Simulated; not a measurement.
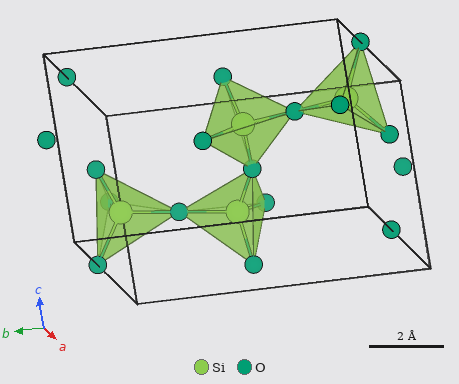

Crystal structure, polyhedral style, seen from a general direction. The wireframe shows the conventional unit cell. Some atoms of the next cells are drawn as well. Cell: a = 5.187 Å, b = 8.465 Å, c = 5.227 Å, α = 90.00°, β = 119.22°, γ = 90.00°.

- The solid is SiO$_{2}$.
- Space group: P2_1 (No. 4). Lattice: primitive monoclinic.
- With Z = 4, the cell contains 4 Si, 8 O.
- The polyhedra are SiO4 tetrahedra; they share corners.
- The coordination shell of Si holds four O in a tetrahedral arrangement at about 1.6 Å. The O atoms are each bonded to two Si at about 1.6 Å.
- The bonds build a three-dimensional framework.

The structure comes from a structure listed in the Materials Project. Earlier steps of the study may have refined or changed the cell and positions. A calculation with the program used it as input.

A run of the PBE single point behind this (12 atoms in its input) took 5.1 s on 2 threads of Arm Neoverse V2, with a peak memory of 0.44 GiB. The host was shared with other jobs. The program was a development build.
